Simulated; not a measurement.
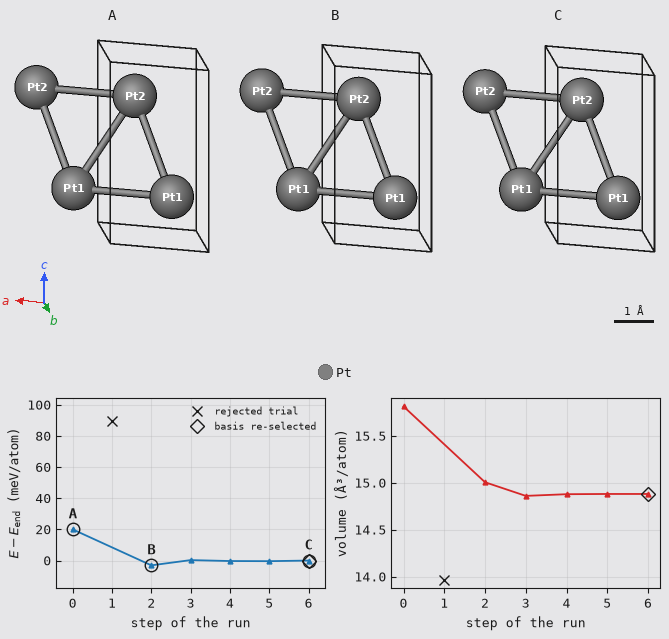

Frames of a relaxation of crystalline Pt (set up in P6_3/mmc), marked on the history of the run. A ball-and-stick model of the cell of the calculation, repeated 2 × 1 × 1 with one cell outlined, seen from a free direction.

The run lets cell and atoms move.

Computed with an electronic-structure code, Kohn-Sham DFT of a periodic cell, PBEsol, built-in PAW.

The input:
```yaml
crystal:
  lattice:
    - [2.7606656158, 0.0, 0.0]
    - [-1.3803328079, 2.3908065546, 0.0]
    - [0.0, 0.0, 4.792134]
  atoms:
    - { symbol: Pt, position: [0.3333333333, 0.6666666667, 0.25] }
    - { symbol: Pt, position: [0.6666666667, 0.3333333333, 0.75] }
hamiltonian:
  xc: pbesol
  pseudopotentials: { kind: paw }
kpoints:
  mp_grid: { grid: [11, 11, 6] }
scf:
  occupations: { method: fermi_dirac, width: 0.05 }
output:
  forces: true
  stress: true
  eigenvalues: true
relax:
  f_tol: 0.01
  max_steps: 40
  cell: { stress_tol: 0.05, p_target: 5.0 }
```

Launched with:
```bash
dft run input.yaml --threads 2 --pin off --max-ram 5632MiB --backend cpu --events-out ev --progress --plain --runs-dir out
```

What happens along the run?

Answer. The atoms keep their places relative to the cell (all moves are under 0.005 Å). Cell: a = b 2.761 → 2.718 Å (−1.5 %), c 4.792 → 4.650 Å (−3.0 %). Volume −5.9 %. Near-neighbour distances that change, for instance: Pt1–Pt2 2.878 → 2.805 Å, Pt1–Pt1 2.761 → 2.718 Å. The space group stays P6_3/mmc (No. 194). The energy falls by 20.0 meV per atom in 4 accepted moves (6 points after the start). With the target pressure of 5 GPa, the enthalpy E + pV changes by −49.1 meV per atom. All forces vanish by symmetry, so only the cell relaxes. Pressure: −10.64 GPa at the start and 5.02 GPa at the end. The line search rejected the trial step at point 1 of the run, counted from 0. The SCF was repeated once at an unchanged geometry on a basis and grid sized afresh for the cell, which shifted the energy by 0.4 meV per atom at most. Cost: 7.2 s on 2 threads of Intel(R) Xeon(R) Platinum 8375C CPU @ 2.90GHz (Ice Lake), with other jobs on the host, peak memory 0.39 GiB. Energy changes below include the shifts from bases selected anew. From step 0 to 2: volume −5.1 %, energy −23.1 meV per atom. From step 2 to 6: volume −0.8 %, energy +3.1 meV per atom.

| step | E − E(0), meV/atom | pressure, GPa | volume, Å³/atom | note |
| --- | --- | --- | --- | --- |
| 0 | 0.00 | -10.64 | 15.815 |  |
| 1 | 69.69 | 28.13 | 13.967 | rejected |
| 2 | -23.10 | 2.62 | 15.007 |  |
| 3 | -19.72 | 5.46 | 14.861 |  |
| 4 | -20.32 | 5.07 | 14.879 |  |
| 5 | -20.41 | 5.00 | 14.882 |  |
| 6 | -20.02 | 5.02 | 14.882 | same geometry, new basis |
